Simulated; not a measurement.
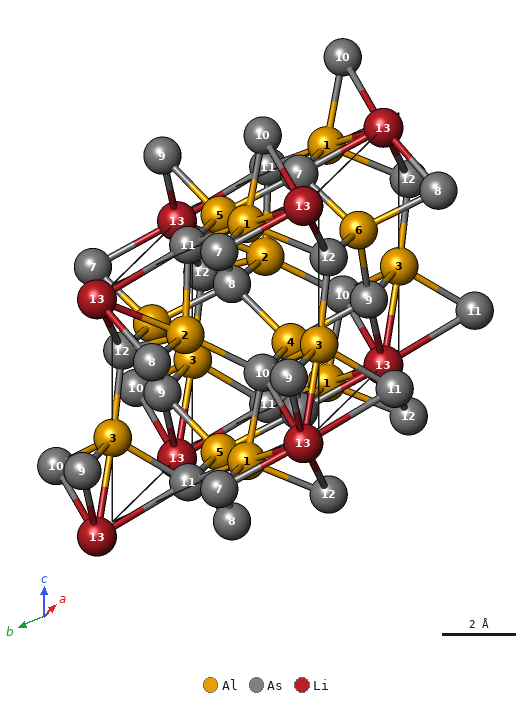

Figure 1. The input geometry (ball-and-stick view of the cell of the calculation, seen at an oblique angle; bonded neighbours outside the cell are drawn too; atoms are numbered from 1 in the order of the input).

Run report: LiAl6As6, nudged elastic band (part 1 of 2)

System: LiAl6As6 (defect cell, 13 atoms in the cell).
Method: DFT PBE, scalar-relativistic, plane waves, PAW, no spin polarisation.

The structure derives from a Materials Project entry. It belongs to a series of runs on one base structure; here: climbing-image band for the jump of Li by 3.32 A. Figures and captions count atoms from 1; the log counts them from 0 in places.

Input file
```yaml
crystal:
  lattice:
    - [0.0, 0.0, -6.6411715278]
    - [0.0, 7.0003498244, 0.0]
    - [6.0624807833, -3.5001749122, 0.0]
  atoms:
    - { symbol: Al, position: [1.0040542275, 0.3517473255, 0.9998997433] }
    - { symbol: Al, position: [1.003896597, 0.6483601791, 0.6483158196] }
    - { symbol: Al, position: [1.0041894965, -5.51572e-05, 0.3518851814] }
    - { symbol: Al, position: [0.4966516123, 0.3283946285, 0.3284289825] }
    - { symbol: Al, position: [0.4967946907, 0.6716930983, 1.0000765417] }
    - { symbol: Al, position: [0.4969126461, 4.54298e-05, 0.67173294] }
    - { symbol: As, position: [0.6256394624, 0.3368668381, 0.99999983] }
    - { symbol: As, position: [0.6256355623, 0.6632293103, 0.6632280659] }
    - { symbol: As, position: [0.6256438451, -3.983e-07, 0.3369409935] }
    - { symbol: As, position: [0.1235589223, 0.3196287701, 0.3196284123] }
    - { symbol: As, position: [0.1236659002, 0.6804412098, 1.00000017] }
    - { symbol: As, position: [0.1237546791, 3.983e-07, 0.6805003479] }
    - { symbol: Li, position: [0.8085435962, 0.000336684, 0.000600704] }
basis:
  ecutwfc: 420
  xc_grid: 2
kpoints:
  mp_grid: { grid: [2, 3, 3], shift: [0.5, 0.0, 0.0] }
hamiltonian:
  xc: pbe
scf:
  occupations: { method: gaussian, width: 0.02 }
output:
  forces: true
neb:
  images: 5
  f_tol: 0.05
  max_iterations: 70
  order_check: false
  final_atoms:
    - { symbol: Al, position: [0.9966516123, 0.3284289825, 1.0000343539] }
    - { symbol: Al, position: [0.9969126461, 0.67173294, 0.6716875102] }
    - { symbol: Al, position: [0.9967946907, 7.65417e-05, 0.3283834435] }
    - { symbol: Al, position: [0.5041894965, 0.3518851814, 0.3519403386] }
    - { symbol: Al, position: [0.503896597, 0.6483158196, 0.9999556405] }
    - { symbol: Al, position: [0.5040542275, -0.0001002567, 0.6481524178] }
    - { symbol: As, position: [0.6235589223, 0.3196284123, 0.9999996422] }
    - { symbol: As, position: [0.6237546791, 0.6805003479, 0.6804999496] }
    - { symbol: As, position: [0.6236659002, 1.7e-07, 0.3195589602] }
    - { symbol: As, position: [0.1256438451, 0.3369409935, 0.3369413918] }
    - { symbol: As, position: [0.1256355623, 0.6632280659, 0.9999987556] }
    - { symbol: As, position: [0.1256394624, -1.7e-07, 0.6631329919] }
    - { symbol: Li, position: [0.3085435962, 0.000600704, 0.00026402] }
```

Run as:
```bash
dft run input.yaml --threads 4 --pin off --max-ram 8192MiB --backend cpu --events-out ev --progress --plain --runs-dir out
```

Log
```
Warning: neb: disabling space-group detection — the band's intermediate images generally break the endpoint symmetry, so no spatial operation reduces the k-mesh or symmetrises the density, except that a semilocal band can use its path's symmetry ahead of convergence; time reversal is kept, so that k and −k are solved as one point where they differ and the mesh holds both, and exact exchange and, on two spinor components, a DFT+U term hold to it where the run has them: on two components no moment then forms, and a state that bears one, which a typed moment (crystal.atoms[].spin; refused beside efield: under a hybrid functional) reaches, can lie lower, under hf by electronvolts; crystal.symmetry.detect: false (a key that needs symmetry detection or time reversal refuses this as the deck is read) with time_reversal: false beside it drops time reversal too
Engine: dft, aarch64-unknown-linux-gnu
Pseudopotentials: kind: paw
Pseudopotential: Al, paw, valence charge 3, recommended cutoff 420 eV (normal), Al.paw
Pseudopotential: As, paw, valence charge 15, recommended cutoff 420 eV (normal), As.paw
Pseudopotential: Li, paw, valence charge 3, recommended cutoff 420 eV (normal), Li.paw
Functional definition: PBE
  parameter kappa = 0.804
  parameter beta = 0.06672455060314922
  exchange = pbe_x(kappa = kappa, mu = beta*pi^2/3)
  correlation = pbe_c(beta = beta)
parallel-image band execution: 4 concurrent image workers
NEB image 0
Crystal: 13 atoms, lattice volume = 281.848 Å³
Basis set: ecut = 420 eV, 5477 PW (Γ), exchange–correlation on 90×96×96 points (8 copies of the dense FFT grid, shifted against one another)
Bands: 69, of which v1, the nominal top of the filled ones, is band 56 counted from 1 (55 counted from 0)
Symmetry: 1 space group operations
k-points: 9 of 18 (time reversal used)
Non-local potential: Al, projectors of the file, l = 0: 2, l = 1: 2, l = 2: 1
Non-local potential: As, projectors of the file, l = 0: 2, l = 1: 2, l = 2: 3, l = 3: 1
Non-local potential: Li, projectors of the file, l = 0: 3, l = 1: 2, l = 2: 1
PAW form: soft (Blöchl's): semilocal exchange-correlation on the pseudo side does not see the compensation charge
PAW one-centre angular grid: Al, 110 points (default); XC on 64 Gauss nodes
PAW one-centre angular grid: As, 590 points (default); XC on 64 Gauss nodes
PAW one-centre angular grid: Li, 110 points (default); XC on 64 Gauss nodes
Initial density: superposition of atomic densities (neutral atoms: chi_scale 0, normalization atom), corrected by the library's trained network
Initial wavefunctions: pseudopotential atomic-orbital guess
Functional: x = pbe(κ = 0.804, μ = 0.2195149727645171), c = pbe(β = 0.06672455060314922)
SCF iter   1: F=—  HF=-32571.669571 eV  |F-HF|=—  |Δ(HF+E_count)|=         —  Δρ=3.73e-3  dr2=7.68e-2  ethr=1.77e-3  ⟨swp⟩=7.2  Hψ=2625  notcnv=0
preconditioner: auto → LDOS  [insulator: Δε(μ)=0.032 eV  Ē_g=8.262 eV  σ=0.020 eV  W_gap=0.67  n_scr=70 (ndim 8)  ℏωp=15.5 eV  f_vac=0.012  D(μ)=13.85/eV (n_scr^D=132)  ε∞_Penn≈4.5  β→1.0]
SCF iter   2: F=—  HF=-32571.639491 eV  |F-HF|=—  |Δ(HF+E_count)|=   3.01e-2  Δρ=1.41e-3  dr2=6.50e-3  ethr=6.92e-5  ⟨swp⟩=3.0  Hψ=1012  notcnv=0  defer=66
SCF iter   3: F=—  HF=-32571.647766 eV  |F-HF|=—  |Δ(HF+E_count)|=   8.28e-3  Δρ=7.41e-4  dr2=3.18e-3  ethr=5.85e-6  ⟨swp⟩=2.0  Hψ=1074  notcnv=0  defer=66
SCF iter   4: F=—  HF=-32571.647958 eV  |F-HF|=—  |Δ(HF+E_count)|=   1.92e-4  Δρ=3.25e-4  dr2=5.12e-4  ethr=2.87e-6  ⟨swp⟩=2.0  Hψ=806  notcnv=0  defer=66
SCF iter   5: F=—  HF=-32571.648309 eV  |F-HF|=—  |Δ(HF+E_count)|=   3.50e-4  Δρ=1.49e-4  dr2=1.57e-4  ethr=4.61e-7  ⟨swp⟩=2.0  Hψ=955  notcnv=0  defer=66
SCF iter   6: F=—  HF=-32571.648396 eV  |F-HF|=—  |Δ(HF+E_count)|=   8.69e-5  Δρ=7.88e-5  dr2=6.89e-5  ethr=1.41e-7  ⟨swp⟩=2.0  Hψ=1048  notcnv=0  defer=66
SCF iter   7: F=—  HF=-32571.648277 eV  |F-HF|=—  |Δ(HF+E_count)|=   1.19e-4  Δρ=4.40e-5  dr2=2.86e-5  ethr=6.21e-8  ⟨swp⟩=2.0  Hψ=1048  notcnv=0  defer=66
SCF iter   8: F=—  HF=-32571.648277 eV  |F-HF|=—  |Δ(HF+E_count)|=   2.59e-7  Δρ=2.76e-5  dr2=1.14e-5  ethr=2.58e-8  ⟨swp⟩=2.0  Hψ=701  notcnv=0  defer=66
SCF iter   9: F=—  HF=-32571.648275 eV  |F-HF|=—  |Δ(HF+E_count)|=   1.28e-6  Δρ=1.35e-5  dr2=1.17e-6  ethr=1.03e-8  ⟨swp⟩=2.0  Hψ=706  notcnv=0  defer=66
SCF iter  10: F=—  HF=-32571.648277 eV  |F-HF|=—  |Δ(HF+E_count)|=   1.16e-6  Δρ=5.21e-6  dr2=1.45e-7  ethr=1.06e-9  ⟨swp⟩=2.0  Hψ=777  notcnv=0  defer=66
SCF iter  11: F=-32571.648277 eV  HF=-32571.648277 eV  |F-HF|=4.77e-9  |Δ(HF+E_count)|=   1.17e-7  Δρ=1.42e-6  dr2=1.21e-8  ethr=9.01e-11  ⟨swp⟩=4.0  Hψ=1850  notcnv=0
SCF 1 converged in 11 iterations: F = -32571.648277 eV  dr2 = 1.21e-8
  greatest PAW one-centre occupation: 1.000 electrons in one spin orbital (limit 2), on the Li atom at site 12 (counted from 0), in its partial waves of l = 0
NSCF: frozen V_eff on 9 k-points
NEB image 6
SCF iter   1: F=—  HF=-32571.669382 eV  |F-HF|=—  |Δ(HF+E_count)|=         —  Δρ=3.73e-3  dr2=7.68e-2  ethr=1.77e-3  ⟨swp⟩=7.3  Hψ=2644  notcnv=0
preconditioner: auto → LDOS  [insulator: Δε(μ)=0.032 eV  Ē_g=8.262 eV  σ=0.020 eV  W_gap=0.67  n_scr=70 (ndim 8)  ℏωp=15.5 eV  f_vac=0.013  D(μ)=13.85/eV (n_scr^D=132)  ε∞_Penn≈4.5  β→1.0]
SCF iter   2: F=—  HF=-32571.639434 eV  |F-HF|=—  |Δ(HF+E_count)|=   2.99e-2  Δρ=1.42e-3  dr2=6.68e-3  ethr=6.92e-5  ⟨swp⟩=3.0  Hψ=1010  notcnv=0  defer=66
SCF iter   3: F=—  HF=-32571.647577 eV  |F-HF|=—  |Δ(HF+E_count)|=   8.14e-3  Δρ=7.57e-4  dr2=3.36e-3  ethr=6.02e-6  ⟨swp⟩=2.1  Hψ=1013  notcnv=0  defer=66
SCF iter   4: F=—  HF=-32571.647744 eV  |F-HF|=—  |Δ(HF+E_count)|=   1.67e-4  Δρ=3.32e-4  dr2=5.35e-4  ethr=3.03e-6  ⟨swp⟩=2.0  Hψ=807  notcnv=0  defer=66
SCF iter   5: F=—  HF=-32571.648147 eV  |F-HF|=—  |Δ(HF+E_count)|=   4.03e-4  Δρ=1.52e-4  dr2=1.66e-4  ethr=4.82e-7  ⟨swp⟩=2.0  Hψ=779  notcnv=0  defer=66
SCF iter   6: F=—  HF=-32571.648248 eV  |F-HF|=—  |Δ(HF+E_count)|=   1.01e-4  Δρ=8.11e-5  dr2=7.47e-5  ethr=1.50e-7  ⟨swp⟩=2.0  Hψ=1048  notcnv=0  defer=66
SCF iter   7: F=—  HF=-32571.648277 eV  |F-HF|=—  |Δ(HF+E_count)|=   2.86e-5  Δρ=4.65e-5  dr2=3.13e-5  ethr=6.73e-8  ⟨swp⟩=2.0  Hψ=1048  notcnv=0  defer=66
SCF iter   8: F=—  HF=-32571.648277 eV  |F-HF|=—  |Δ(HF+E_count)|=   6.18e-8  Δρ=2.94e-5  dr2=1.25e-5  ethr=2.82e-8  ⟨swp⟩=2.0  Hψ=700  notcnv=0  defer=66
SCF iter   9: F=—  HF=-32571.648275 eV  |F-HF|=—  |Δ(HF+E_count)|=   1.56e-6  Δρ=1.42e-5  dr2=1.36e-6  ethr=1.12e-8  ⟨swp⟩=2.0  Hψ=709  notcnv=0  defer=66
SCF iter  10: F=—  HF=-32571.648277 eV  |F-HF|=—  |Δ(HF+E_count)|=   1.45e-6  Δρ=5.47e-6  dr2=1.40e-7  ethr=1.23e-9  ⟨swp⟩=2.0  Hψ=785  notcnv=0  defer=66
SCF iter  11: F=-32571.648277 eV  HF=-32571.648277 eV  |F-HF|=8.89e-9  |Δ(HF+E_count)|=   1.73e-7  Δρ=1.44e-6  dr2=1.13e-8  ethr=9.01e-11  ⟨swp⟩=4.0  Hψ=1863  notcnv=0
SCF 2 converged in 11 iterations: F = -32571.648277 eV  dr2 = 1.13e-8
[... from here on the iterations of each SCF are left out, up to the last one ...]
NSCF: frozen V_eff on 9 k-points
WARN: NEB end point (image 0): max|allowed force component| = 5.982e-2 eV/Å (the criterion of neb.relax_end_points is 1.000e-2). That is over neb.f_tol: it is no minimum, so the barrier can be far off. Relax it first
WARN: NEB end point (image 6): max|allowed force component| = 5.982e-2 eV/Å (the criterion of neb.relax_end_points is 1.000e-2). That is over neb.f_tol: it is no minimum, so the barrier can be far off. Relax it first
NEB image 1
preconditioner: auto → LDOS  [insulator: Δε(μ)=0.078 eV  Ē_g=8.280 eV  σ=0.020 eV  W_gap=0.50  n_scr=70 (ndim 8)  ℏωp=15.5 eV  f_vac=0.013  D(μ)=6.42/eV (n_scr^D=40)  ε∞_Penn≈4.5  β→1.0]
SCF 3 converged in 9 iterations: F = -32571.486661 eV  dr2 = 3.03e-8
NEB image 2
preconditioner: auto → LDOS  [insulator: Δε(μ)=0.054 eV  Ē_g=8.296 eV  σ=0.020 eV  W_gap=0.50  n_scr=70 (ndim 8)  ℏωp=15.5 eV  f_vac=0.013  D(μ)=6.33/eV (n_scr^D=28)  ε∞_Penn≈4.5  β→1.0]
SCF 4 converged in 9 iterations: F = -32571.068272 eV  dr2 = 1.54e-8
NEB image 3
preconditioner: auto → LDOS  [metal: Δε(μ)=0.052 eV  Ē_g=8.294 eV  σ=0.020 eV  W_gap=0.50  n_scr=70 (ndim 8)  ℏωp=15.5 eV  f_vac=0.012  D(μ)=6.29/eV (n_scr^D=28)  β→1.0]
SCF 5 converged in 9 iterations: F = -32570.837799 eV  dr2 = 9.69e-8
NEB image 4
preconditioner: auto → LDOS  [insulator: Δε(μ)=0.084 eV  Ē_g=8.284 eV  σ=0.020 eV  W_gap=0.51  n_scr=70 (ndim 8)  ℏωp=15.5 eV  f_vac=0.013  D(μ)=6.55/eV (n_scr^D=40)  ε∞_Penn≈4.5  β→1.0]
SCF 6 converged in 9 iterations: F = -32571.067019 eV  dr2 = 1.37e-8
NEB image 5
preconditioner: auto → LDOS  [insulator: Δε(μ)=0.084 eV  Ē_g=8.273 eV  σ=0.020 eV  W_gap=0.59  n_scr=70 (ndim 8)  ℏωp=15.5 eV  f_vac=0.013  D(μ)=9.01/eV (n_scr^D=70)  ε∞_Penn≈4.5  β→1.0]
SCF 7 converged in 10 iterations: F = -32571.468836 eV  dr2 = 8.56e-8
NEB iter   1: max|band force component| = 9.787e-1 eV/Å  barrier→ = 0.8105 eV  barrier← = 0.8105 eV  Δτ_max = 0.0794 Å  (68 SCF iters)
NEB image 1
Initial density: handed on by an earlier stage of this run
Initial wavefunctions: those handed on with the density
preconditioner: auto → Resta (q_TF=auto, 2.336 Å⁻¹)  ε∞=4.5  [insulator: Δε(μ)=0.045 eV  Ē_g=8.323 eV  σ=0.020 eV  W_gap=0.57  n_scr=70 (ndim 8)  ℏωp=15.5 eV  f_vac=0.009  D(μ)=8.76/eV (n_scr^D=70)  ε∞_Penn≈4.5]
SCF 8 converged in 7 iterations: F = -32571.542441 eV  dr2 = 8.24e-9
NEB image 2
preconditioner: auto → Resta (q_TF=auto, 2.336 Å⁻¹)  ε∞=4.4  [insulator: Δε(μ)=0.073 eV  Ē_g=8.342 eV  σ=0.020 eV  W_gap=0.75  n_scr=70 (ndim 8)  ℏωp=15.5 eV  f_vac=0.008  D(μ)=9.99/eV (n_scr^D=70)  ε∞_Penn≈4.4]
SCF 9 converged in 7 iterations: F = -32571.240608 eV  dr2 = 3.39e-8
NEB image 3
preconditioner: auto → Resta (q_TF=auto, 2.336 Å⁻¹)  ε∞=4.5  [insulator: Δε(μ)=0.027 eV  Ē_g=8.325 eV  σ=0.020 eV  W_gap=0.62  n_scr=70 (ndim 8)  ℏωp=15.5 eV  f_vac=0.008  D(μ)=13.35/eV (n_scr^D=132)  ε∞_Penn≈4.5]
preconditioner: auto → Kerker (q_TF=auto, 2.336 Å⁻¹)  [metal: Δε(μ)=0.009 eV  Ē_g=8.325 eV  σ=0.020 eV  W_gap=0.24  n_scr=70 (ndim 8)  ℏωp=15.5 eV  f_vac=0.007  D(μ)=18.21/eV (n_scr^D=198)]
SCF 10 converged in 9 iterations: F = -32571.044492 eV  dr2 = 6.02e-8
NEB image 4
preconditioner: auto → Resta (q_TF=auto, 2.336 Å⁻¹)  ε∞=4.4  [insulator: Δε(μ)=0.079 eV  Ē_g=8.339 eV  σ=0.020 eV  W_gap=0.52  n_scr=70 (ndim 8)  ℏωp=15.5 eV  f_vac=0.009  D(μ)=23.53/eV (n_scr^D=278)  ε∞_Penn≈4.4]
preconditioner: auto → Kerker (q_TF=auto, 2.336 Å⁻¹)  [metal: Δε(μ)=0.004 eV  Ē_g=8.325 eV  σ=0.020 eV  W_gap=0.12  n_scr=70 (ndim 8)  ℏωp=15.5 eV  f_vac=0.009  D(μ)=22.16/eV (n_scr^D=252)]
SCF 11 converged in 8 iterations: F = -32571.214913 eV  dr2 = 5.53e-8
NEB image 5
preconditioner: auto → Resta (q_TF=auto, 2.336 Å⁻¹)  ε∞=4.5  [insulator: Δε(μ)=0.049 eV  Ē_g=8.296 eV  σ=0.020 eV  W_gap=0.76  n_scr=70 (ndim 8)  ℏωp=15.5 eV  f_vac=0.009  D(μ)=11.93/eV (n_scr^D=94)  ε∞_Penn≈4.5]
SCF 12 converged in 7 iterations: F = -32571.518879 eV  dr2 = 2.43e-8
NEB iter   2: max|band force component| = 3.332e-1 eV/Å  barrier→ = 0.6038 eV  barrier← = 0.6038 eV  CI = image 3  Δτ_max = 0.0343 Å  (38 SCF iters)
[... from here on the SCF iterations and repeated set-up lines of each step are left out, up to the last step ...]
NEB image 1
SCF 13 converged in 5 iterations: F = -32571.542587 eV  dr2 = 4.32e-8
NEB image 2
SCF 14 converged in 6 iterations: F = -32571.245922 eV  dr2 = 1.52e-8
NEB image 3
SCF 15 converged in 7 iterations: F = -32571.067640 eV  dr2 = 1.34e-8
NEB image 4
SCF 16 converged in 7 iterations: F = -32571.235779 eV  dr2 = 2.28e-8
NEB image 5
SCF 17 converged in 6 iterations: F = -32571.521778 eV  dr2 = 1.87e-8
NEB iter   3: max|band force component| = 9.156e-2 eV/Å  barrier→ = 0.5806 eV  barrier← = 0.5806 eV  CI = image 3  Δτ_max = 0.0271 Å  (31 SCF iters)
NEB image 1
SCF 18 converged in 4 iterations: F = -32571.544395 eV  dr2 = 8.21e-9
NEB image 2
SCF 19 converged in 4 iterations: F = -32571.250143 eV  dr2 = 3.83e-8
NEB image 3
SCF 20 converged in 5 iterations: F = -32571.070158 eV  dr2 = 4.28e-8
NEB image 4
SCF 21 converged in 6 iterations: F = -32571.231968 eV  dr2 = 6.54e-8
NEB image 5
SCF 22 converged in 6 iterations: F = -32571.518812 eV  dr2 = 1.68e-8
NEB iter   4: max|band force component| = 1.141e-1 eV/Å  barrier→ = 0.5781 eV  barrier← = 0.5781 eV  CI = image 3  Δτ_max = 0.0105 Å  (25 SCF iters)
NEB image 1
preconditioner: auto → Resta (q_TF=auto, 2.336 Å⁻¹)  ε∞=4.5  [insulator: Δε(μ)=0.041 eV  Ē_g=8.324 eV  σ=0.020 eV  W_gap=0.55  n_scr=70 (ndim 8)  ℏωp=15.5 eV  f_vac=0.010  D(μ)=8.54/eV (n_scr^D=70)  ε∞_Penn≈4.5]
SCF 23 converged in 3 iterations: F = -32571.544230 eV  dr2 = 1.96e-8
NEB image 2
preconditioner: auto → Resta (q_TF=auto, 2.336 Å⁻¹)  ε∞=4.4  [insulator: Δε(μ)=0.085 eV  Ē_g=8.342 eV  σ=0.020 eV  W_gap=0.75  n_scr=70 (ndim 8)  ℏωp=15.5 eV  f_vac=0.007  D(μ)=9.99/eV (n_scr^D=70)  ε∞_Penn≈4.4]
SCF 24 converged in 4 iterations: F = -32571.249267 eV  dr2 = 1.37e-8
NEB image 3
preconditioner: auto → Resta (q_TF=auto, 2.336 Å⁻¹)  ε∞=4.5  [insulator: Δε(μ)=0.093 eV  Ē_g=8.325 eV  σ=0.020 eV  W_gap=0.75  n_scr=70 (ndim 8)  ℏωp=15.5 eV  f_vac=0.005  D(μ)=9.99/eV (n_scr^D=70)  ε∞_Penn≈4.5]
SCF 25 converged in 4 iterations: F = -32571.070323 eV  dr2 = 2.78e-8
NEB image 4
preconditioner: auto → Resta (q_TF=auto, 2.336 Å⁻¹)  ε∞=4.5  [insulator: Δε(μ)=0.047 eV  Ē_g=8.311 eV  σ=0.020 eV  W_gap=0.74  n_scr=70 (ndim 8)  ℏωp=15.5 eV  f_vac=0.006  D(μ)=10.21/eV (n_scr^D=70)  ε∞_Penn≈4.5]
SCF 26 converged in 6 iterations: F = -32571.236270 eV  dr2 = 2.72e-8
NEB image 5
iter 1 solved again at ethr=5.96e-8 eV; its pass at ethr=3.10e-3 eV (dr2=6.61e-5 eV) is discarded
SCF iter   1: F=—  HF=-32571.519865 eV  |F-HF|=—  |Δ(HF+E_count)|=         —  Δρ=8.43e-5  dr2=7.05e-5  ethr=5.96e-8  ⟨swp⟩=2.0  Hψ=1936  notcnv=0
preconditioner: auto → Resta (q_TF=auto, 2.336 Å⁻¹)  ε∞=4.5  [insulator: Δε(μ)=0.028 eV  Ē_g=8.293 eV  σ=0.020 eV  W_gap=0.62  n_scr=70 (ndim 8)  ℏωp=15.5 eV  f_vac=0.009  D(μ)=17.66/eV (n_scr^D=198)  ε∞_Penn≈4.5]
SCF iter   2: F=—  HF=-32571.519744 eV  |F-HF|=—  |Δ(HF+E_count)|=   1.21e-4  Δρ=4.17e-5  dr2=1.16e-5  ethr=5.96e-8  ⟨swp⟩=2.0  Hψ=711  notcnv=0
SCF iter   3: F=—  HF=-32571.519743 eV  |F-HF|=—  |Δ(HF+E_count)|=   5.72e-7  Δρ=1.29e-5  dr2=7.57e-7  ethr=1.04e-8  ⟨swp⟩=2.0  Hψ=779  notcnv=0
SCF iter   4: F=-32571.519744 eV  HF=-32571.519744 eV  |F-HF|=2.02e-8  |Δ(HF+E_count)|=   3.06e-7  Δρ=3.36e-6  dr2=8.25e-8  ethr=9.01e-11  ⟨swp⟩=4.1  Hψ=1885  notcnv=0
SCF 27 converged in 4 iterations: F = -32571.519744 eV  dr2 = 8.25e-8
NEB image 1
NSCF: frozen V_eff on 9 k-points
NEB image 2
NSCF: frozen V_eff on 9 k-points
NEB image 4
NSCF: frozen V_eff on 9 k-points
NEB image 5
NSCF: frozen V_eff on 9 k-points
NEB image 3
NSCF: frozen V_eff on 9 k-points
the band table was solved once a step of the walk had ended and its energy, with any forces and stress, was formed, with the checks that follow a solve (2700 applications of the Hamiltonian). They found nothing against the state; the energy, forces and stress were not computed again (output.eigenvalues in the input reference)
NEB iter   5: max|band force component| = 7.399e-3 eV/Å  barrier→ = 0.5780 eV  barrier← = 0.5780 eV  CI = image 3  Δτ_max = 0.0000 Å  (21 SCF iters)
```

Cost: a run of the PBE path search behind this (13 atoms in its input) needed 2.5 min of wall time on 4 threads of Arm Neoverse V2, with a peak memory of 1.5 GiB. The host was shared, and the program was a development build.
